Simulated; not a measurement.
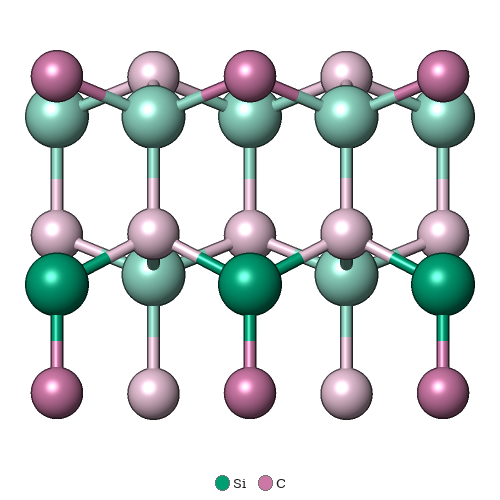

The system is Cu on a SiC(100) slab cut from the P6_3mc phase, its upper half relaxed before the scan (16 atoms of substrate and one adsorbate in a 2 × 1 cell); the picture shows it without the atoms that are moved over the map. Cu is moved over the surface cell at a fixed height above a rigid substrate; the origin of the map has the adsorbate above C15; the height is held at 2.20 Å. Places are given modulo a cell vector. The map is drawn in real space over the plane of the surface. The grid has 6 × 6 points; 24 points were computed and 12 follow by symmetry. Places are given in fractions of the 1 × 1 surface cell. Energies: eV, counted from the lowest grid point. The magnetic moment jumps between some neighbouring points. At a fixed height the lowest place need not be the adsorption site. Method: DFT PBE+D3(BJ), scalar-relativistic, plane waves, PAW. Settings: cutoff 420 eV, k-mesh 5×5×1, gaussian smearing 0.05 eV, spin-polarised.

Range: position of Cu17 along the first surface vector from 0.000 to 0.833; position of Cu17 along the second surface vector from 0.000 to 0.833.

What will the energy surface look like?

The lowest grid point is at a bridge site between C and Si, (0/6, 1/6) of the cell vectors. The highest grid point, a fourfold hollow (C–C–Si–Si), (3/6, 4/6) of the cell vectors, lies 0.587 eV above the lowest. At the lowest point the adsorbate has 1 C at 2.35 Å as nearest neighbours, at the highest 1 Si at 3.10 Å and 1 C at 3.03 Å.

```tsv
second ↓, first →	0/6	1/6	2/6	3/6	4/6	5/6
5/6	0.149	0.235	0.413	0.502	0.413	0.235
4/6	0.235	0.324	0.502	0.587	0.502	0.324
3/6	0.275	0.343	0.476	0.533	0.476	0.343
2/6	0.157	0.214	0.344	0.416	0.344	0.214
1/6	0.000	0.087	0.276	0.372	0.276	0.087
0/6	0.045	0.137	0.318	0.383	0.318	0.137
```

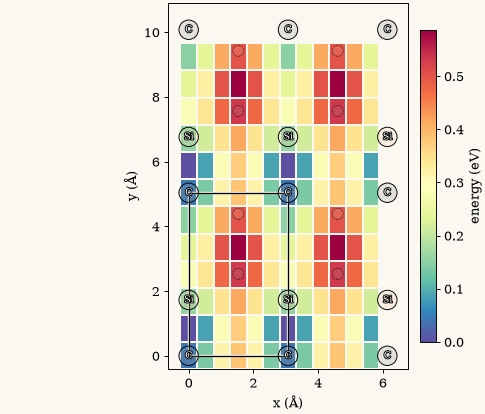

In the figure: one coloured cell a grid point, labelled circles for the atoms of the top layer and small ones for the second layer, the outline of one cell of the 2 × 2 shown.

Each point was launched as `dft run input.yaml --threads 4 --pin off --max-ram 12288MiB --backend cpu --events-out ev --progress --plain --runs-dir out`. The whole map (24 points run) took 30 min on 4 threads of Arm Neoverse V1, with other jobs on the host.

PAW datasets: the set soft_1.
